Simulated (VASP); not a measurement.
YOs2Si2: geometry relaxation (part 1 of 3)

The run: geometry relaxation of YOs2Si2 (I4/mmm, 5 atoms in the cell). Method and program: Kohn-Sham DFT of a periodic cell, r2SCAN with D4, VASP PAW PBE potentials, recommended, no spin polarisation (VASP 6.6.1).

The structure derives from an entry of the Crystallography Open Database.

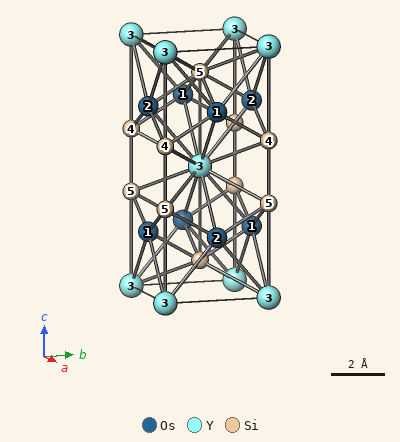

The starting structure (ball-and-stick view of the cell 2 times as large as that of the calculation, set on its symmetry axes, seen slightly off an axis; atoms are numbered from 1 in the order of the input).

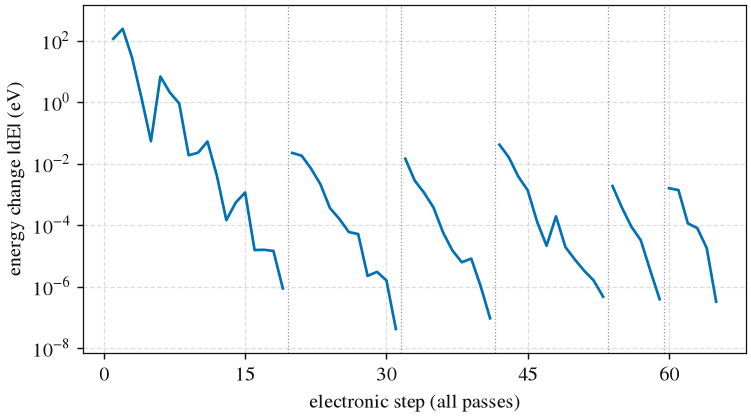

Convergence of the self-consistent field: energy change |dE| against the electronic step. Each stretch between dotted lines is the SCF of one geometry step of a relaxation. The 6 ionic steps take 6 to 19 electronic steps each. The density is held fixed in the first few steps, and dE rises again when its update begins.

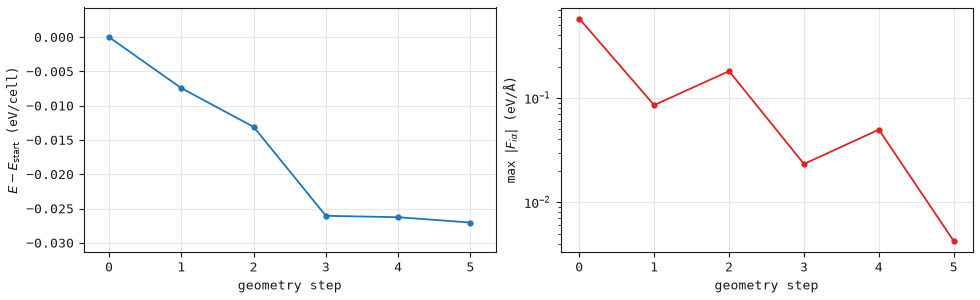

Progress of the relaxation, step by step (steps are counted from 0).

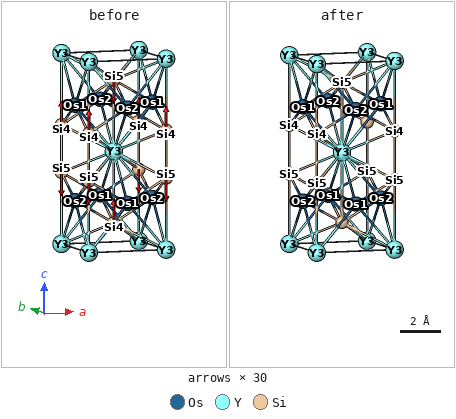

Before (left) and after (right) the relaxation, at one scale (ball-and-stick view of the cell 2 times as large as that of the calculation, set on its symmetry axes, seen slightly off an axis). The red arrows give the displacements (without the part carried along by the change of the cell), magnified 30 times. After 5 geometry steps the energy has fallen by 27.0 meV per cell of the calculation. Largest force component: 0.58 eV/Å at the start, 0.0042 eV/Å at the end. The largest moves relative to the cell, 0.041 Å, are those of Si4 and Si5. Y and Os stay in place. Cell: a = b 4.135 → 4.164 Å (+0.7 %), c 9.691 → 9.576 Å (−1.2 %). Volume +0.2 %. Among the contacts that change: Y3–Si4 3.634 → 3.550 Å, Si4–Si5 2.423 → 2.476 Å, Os1–Si4 2.396 → 2.381 Å, Os1–Y3 3.185 → 3.173 Å. The space group stays I4/mmm (No. 139). (Atoms are counted from 1 in the order of the input.)

The input that produced these results follows, with the program's output.

## INCAR
```
PREC = Accurate
ENCUT = 600
EDIFF = 1E-6
ISMEAR = 1
SIGMA = 0.1
LREAL = False
LASPH = True
NELM = 100
ALGO = Normal
ISIF = 3
LWAVE = False
LCHARG = False
METAGGA = R2SCAN
LMIXTAU = True
IVDW = 13
VDW_S6 = 1.0
VDW_S8 = 0.6018749
VDW_A1 = 0.51559235
VDW_A2 = 5.77342911
IBRION = 2
NSW = 60
EDIFFG = -0.02
```

## KPOINTS
```
Automatic mesh
0
Gamma
  9 9 9
```

## POSCAR
```
YSi2Os2
1.0
   -2.0677000000      2.0677000000      4.8454000000
    2.0677000000     -2.0677000000      4.8454000000
    2.0677000000      2.0677000000     -4.8454000000
Os Y Si
2 1 2
Direct
    0.2500000000      0.7500000000      0.5000000000
    0.7500000000      0.2500000000      0.5000000000
    0.0000000000      0.0000000000      0.0000000000
    0.6250000000      0.6250000000      0.0000000000
    0.3750000000      0.3750000000      0.0000000000
```

Launch command:
```bash
cat potpaw_PBE.64/Os/POTCAR potpaw_PBE.64/Y_sv/POTCAR potpaw_PBE.64/Si/POTCAR > POTCAR
mpirun -np 1 vasp_std > vasp.out
```

## OSZICAR
```
N       E                     dE             d eps       ncg     rms          rms(c)
DAV:   1     0.114476739194E+03    0.11448E+03   -0.18361E+04  3150   0.180E+03
DAV:   2    -0.126754840958E+03   -0.24123E+03   -0.23300E+03  3205   0.471E+02
DAV:   3    -0.154284125630E+03   -0.27529E+02   -0.26355E+02  4848   0.100E+02
DAV:   4    -0.155628017877E+03   -0.13439E+01   -0.13121E+01  4501   0.232E+01
DAV:   5    -0.155681314662E+03   -0.53297E-01   -0.53245E-01  4910   0.417E+00    0.373E+01
DAV:   6    -0.148925248491E+03    0.67561E+01   -0.73632E+00  5127   0.170E+01    0.199E+01
DAV:   7    -0.146862886861E+03    0.20624E+01   -0.42529E+00  4687   0.132E+01    0.102E+01
DAV:   8    -0.147761764667E+03   -0.89888E+00   -0.14724E+00  3710   0.765E+00    0.670E+00
DAV:   9    -0.147780393321E+03   -0.18629E-01   -0.99513E-02  4367   0.257E+00    0.465E+00
DAV:  10    -0.147757866747E+03    0.22527E-01   -0.25324E-01  3947   0.334E+00    0.255E+00
DAV:  11    -0.147809988192E+03   -0.52121E-01   -0.71307E-02  3880   0.191E+00    0.357E-01
DAV:  12    -0.147813996861E+03   -0.40087E-02   -0.69438E-03  3580   0.661E-01    0.483E-01
DAV:  13    -0.147814140820E+03   -0.14396E-03   -0.88462E-04  4185   0.240E-01    0.518E-01
DAV:  14    -0.147813601378E+03    0.53944E-03   -0.11158E-03  3490   0.270E-01    0.385E-01
DAV:  15    -0.147814744178E+03   -0.11428E-02   -0.14185E-03  4242   0.263E-01    0.112E-01
DAV:  16    -0.147814728797E+03    0.15381E-04   -0.58772E-05  4195   0.638E-02    0.927E-02
DAV:  17    -0.147814744424E+03   -0.15627E-04   -0.10152E-05  4046   0.278E-02    0.510E-02
DAV:  18    -0.147814758801E+03   -0.14377E-04   -0.97363E-06  3736   0.212E-02    0.331E-02
DAV:  19    -0.147814759668E+03   -0.86658E-06   -0.12706E-06  2171   0.105E-02
   1 F= -.14862065E+03 E0= -.14861989E+03  d E =-.148621E+03
       N       E                     dE             d eps       ncg     rms          rms(c)
DAV:   1    -0.147836955443E+03   -0.22197E-01   -0.14228E+00  3150   0.824E+00    0.214E+00
DAV:   2    -0.147818959749E+03    0.17996E-01   -0.14475E-01  4657   0.276E+00    0.876E-01
DAV:   3    -0.147812133630E+03    0.68261E-02   -0.26971E-02  5096   0.112E+00    0.704E-01
DAV:   4    -0.147810041011E+03    0.20926E-02   -0.16418E-02  5089   0.821E-01    0.555E-01
DAV:   5    -0.147810399153E+03   -0.35814E-03   -0.10024E-03  4112   0.246E-01    0.385E-01
DAV:   6    -0.147810557452E+03   -0.15830E-03   -0.55466E-04  4417   0.140E-01    0.703E-02
DAV:   7    -0.147810616817E+03   -0.59365E-04   -0.17758E-04  4650   0.118E-01    0.475E-02
DAV:   8    -0.147810667450E+03   -0.50632E-04   -0.53845E-05  4363   0.562E-02    0.198E-02
DAV:   9    -0.147810669664E+03   -0.22140E-05   -0.94186E-06  3527   0.253E-02    0.718E-03
DAV:  10    -0.147810672662E+03   -0.29982E-05   -0.74478E-06  3631   0.218E-02    0.101E-02
DAV:  11    -0.147810674238E+03   -0.15759E-05   -0.12650E-06  1895   0.118E-02    0.183E-03
DAV:  12    -0.147810674279E+03   -0.41493E-07   -0.16248E-07  1745   0.382E-03
   2 F= -.14862808E+03 E0= -.14862784E+03  d E =-.743860E-02
       N       E                     dE             d eps       ncg     rms          rms(c)
DAV:   1    -0.147825067383E+03   -0.14393E-01   -0.21997E-01  3150   0.324E+00    0.854E-01
DAV:   2    -0.147822271926E+03    0.27955E-02   -0.23655E-02  4771   0.109E+00    0.354E-01
DAV:   3    -0.147821152471E+03    0.11195E-02   -0.46082E-03  5126   0.462E-01    0.285E-01
DAV:   4    -0.147820784363E+03    0.36811E-03   -0.28577E-03  5087   0.340E-01    0.225E-01
DAV:   5    -0.147820842593E+03   -0.58231E-04   -0.16258E-04  4120   0.999E-02    0.161E-01
DAV:   6    -0.147820857474E+03   -0.14881E-04   -0.10101E-04  4296   0.589E-02    0.257E-02
DAV:   7    -0.147820863628E+03   -0.61541E-05   -0.27847E-05  3629   0.487E-02    0.161E-02
DAV:   8    -0.147820871701E+03   -0.80726E-05   -0.11711E-05  4751   0.245E-02    0.703E-03
DAV:   9    -0.147820870674E+03    0.10262E-05   -0.15697E-06  1922   0.106E-02    0.418E-03
DAV:  10    -0.147820870582E+03    0.92418E-07   -0.10819E-06  1695   0.935E-03
   3 F= -.14863373E+03 E0= -.14863323E+03  d E =-.130862E-01
       N       E                     dE             d eps       ncg     rms          rms(c)
DAV:   1    -0.147862077088E+03   -0.41206E-01   -0.10672E+00  3420   0.744E+00    0.154E+00
DAV:   2    -0.147846359587E+03    0.15718E-01   -0.11648E-01  4775   0.270E+00    0.623E-01
DAV:   3    -0.147842590918E+03    0.37687E-02   -0.18928E-02  5346   0.919E-01    0.325E-01
DAV:   4    -0.147841250921E+03    0.13400E-02   -0.88023E-03  5099   0.637E-01    0.398E-01
DAV:   5    -0.147841377782E+03   -0.12686E-03   -0.38755E-04  4246   0.136E-01    0.360E-01
DAV:   6    -0.147841398884E+03   -0.21102E-04   -0.26553E-04  4404   0.922E-02    0.176E-01
DAV:   7    -0.147841590158E+03   -0.19127E-03   -0.27708E-04  4898   0.124E-01    0.636E-02
DAV:   8    -0.147841609409E+03   -0.19251E-04   -0.43970E-05  4363   0.539E-02    0.352E-02
DAV:   9    -0.147841601851E+03    0.75581E-05   -0.22594E-05  3768   0.323E-02    0.151E-02
DAV:  10    -0.147841605093E+03   -0.32418E-05   -0.15216E-05  3974   0.281E-02    0.113E-02
DAV:  11    -0.147841606660E+03   -0.15676E-05   -0.15686E-06  2339   0.110E-02    0.401E-03
DAV:  12    -0.147841607126E+03   -0.46565E-06   -0.25299E-07  1710   0.501E-03
   4 F= -.14864670E+03 E0= -.14864658E+03  d E =-.129724E-01
       N       E                     dE             d eps       ncg     rms          rms(c)
DAV:   1    -0.147843463156E+03   -0.18565E-02   -0.24558E-02  3415   0.113E+00    0.231E-01
DAV:   2    -0.147843095748E+03    0.36741E-03   -0.27426E-03  4712   0.412E-01    0.953E-02
DAV:   3    -0.147843007117E+03    0.88630E-04   -0.45284E-04  5264   0.142E-01    0.490E-02
DAV:   4    -0.147842975149E+03    0.31968E-04   -0.20353E-04  5107   0.967E-02    0.590E-02
DAV:   5    -0.147842978529E+03   -0.33797E-05   -0.93662E-06  4185   0.217E-02    0.502E-02
DAV:   6    -0.147842978143E+03    0.38628E-06   -0.80285E-06  4362   0.155E-02
   5 F= -.14864690E+03 E0= -.14864675E+03  d E =-.131708E-01
       N       E                     dE             d eps       ncg     rms          rms(c)
DAV:   1    -0.147844556425E+03   -0.15779E-02   -0.99201E-02  3174   0.220E+00    0.348E-01
DAV:   2    -0.147843187892E+03    0.13685E-02   -0.82897E-03  4247   0.667E-01    0.174E-01
DAV:   3    -0.147843074744E+03    0.11315E-03   -0.10812E-03  4364   0.261E-01    0.653E-02
DAV:   4    -0.147842995300E+03    0.79444E-04   -0.35265E-04  3781   0.130E-01    0.443E-02
DAV:   5    -0.147843013121E+03   -0.17820E-04   -0.28103E-05  5262   0.412E-02    0.295E-02
DAV:   6    -0.147843013443E+03   -0.32249E-06   -0.55214E-06  3762   0.189E-02
   6 F= -.14864768E+03 E0= -.14864755E+03  d E =-.782727E-03
```

## Parts of OUTCAR
```
PREC = Accurate
   ENCUT = 600
   EDIFF = 1E-6
   ISMEAR = 1
   LREAL = False
   LASPH = True
   NELM = 100
   ISIF = 3
   METAGGA = R2SCAN
   IVDW = 13
   VDW_S6 = 1.0
   VDW_S8 = 0.6018749
   VDW_A1 = 0.51559235
   VDW_A2 = 5.77342911
   IBRION = 2
   NSW = 60
   EDIFFG = -0.02

 ion  position               nearest neighbor table
   1  0.250  0.750  0.500-   5 2.40   4 2.40   5 2.40   4 2.40   2 2.92   2 2.92   2 2.92   2 2.92
                             3 3.19   3 3.19   3 3.19   3 3.19
   2  0.750  0.250  0.500-   5 2.40   4 2.40   5 2.40   4 2.40   1 2.92   1 2.92   1 2.92   1 2.92
                             3 3.19   3 3.19   3 3.19   3 3.19
   3  0.000  0.000  0.000-   4 3.17   4 3.17   4 3.17   5 3.17   4 3.17   5 3.17   5 3.17   5 3.17
                             2 3.19   2 3.19   1 3.19   1 3.19   1 3.19   2 3.19   1 3.19   2 3.19
   4  0.625  0.625  0.000-   1 2.40   2 2.40   1 2.40   2 2.40   5 2.42   3 3.17   3 3.17   3 3.17
                             3 3.17   3 3.63
   5  0.375  0.375  0.000-   1 2.40   2 2.40   1 2.40   2 2.40   4 2.42   3 3.17   3 3.17   3 3.17
                             3 3.17   3 3.63

  LATTYP: Found a body centered tetragonal cell.
 ALAT       =     4.1354000000
 C/A-ratio  =     2.3433766987

  Lattice vectors:

 A1 = (  -2.0677000000,   2.0677000000,   4.8454000000)
 A2 = (   2.0677000000,  -2.0677000000,   4.8454000000)
 A3 = (   2.0677000000,   2.0677000000,  -4.8454000000)

Analysis of symmetry for initial positions (statically):
=====================================================================
 Subroutine PRICEL returns:
 Original cell was already a primitive cell.

 Routine SETGRP: Setting up the symmetry group for a
 body centered tetragonal supercell.

 Subroutine GETGRP returns: Found 16 space group operations
 (whereof 16 operations were pure point group operations)
 out of a pool of 16 trial point group operations.

The static configuration has the point symmetry D_4h.

Analysis of symmetry for dynamics (positions and initial velocities):
=====================================================================
 Subroutine PRICEL returns:
 Original cell was already a primitive cell.

 Routine SETGRP: Setting up the symmetry group for a
 body centered tetragonal supercell.

 Subroutine GETGRP returns: Found 16 space group operations
 (whereof 16 operations were pure point group operations)
 out of a pool of 16 trial point group operations.

The dynamic configuration has the point symmetry D_4h.

 Subroutine INISYM returns: Found 16 space group operations
 (whereof 16 operations are pure point group operations),
 and found     1 'primitive' translations

----------------------------------------------------------------------------------------

                                     Primitive cell

  volume of cell :      82.8638

  direct lattice vectors                    reciprocal lattice vectors
    -2.067700000  2.067700000  4.845400000     0.000000000  0.241814577  0.103190655
     2.067700000 -2.067700000  4.845400000     0.241814577  0.000000000  0.103190655
     2.067700000  2.067700000 -4.845400000     0.241814577  0.241814577  0.000000000

  length of vectors
     5.659387576  5.659387576  5.659387576     0.262911774  0.262911774  0.341977454

  position of ions in fractional coordinates (direct lattice)
     0.250000000  0.750000000  0.500000000
     0.750000000  0.250000000  0.500000000
     0.000000000  0.000000000  0.000000000
     0.625000000  0.625000000  0.000000000
     0.375000000  0.375000000  0.000000000

  ion indices of the primitive-cell ions
   primitive index   ion index
                 1           1
                 2           2
                 3           3
                 4           4
                 5           5

----------------------------------------------------------------------------------------

 KPOINTS: Automatic mesh

Automatic generation of k-mesh.
 Grid dimensions read from file:
 generate k-points for:    9    9    9

 Generating k-lattice:

  Cartesian coordinates                     Fractional coordinates (reciprocal lattice)
     0.000000000  0.026868286  0.011465628     0.111111111 -0.000000000  0.000000000
     0.026868286  0.000000000  0.011465628    -0.000000000  0.111111111  0.000000000
     0.026868286  0.026868286  0.000000000     0.000000000  0.000000000  0.111111111

  Length of vectors
     0.029212419  0.029212419  0.037997495

  Shift w.r.t. Gamma in fractional coordinates (k-lattice)
     0.000000000  0.000000000  0.000000000

 Subroutine IBZKPT returns following result:
 ===========================================
```

The r2SCAN+D4 cell relaxation behind this (5 atoms in its input) took 35 min of wall time on one MPI rank of Intel Xeon 6975P-C (Granite Rapids). The host was shared, so the time is rough.
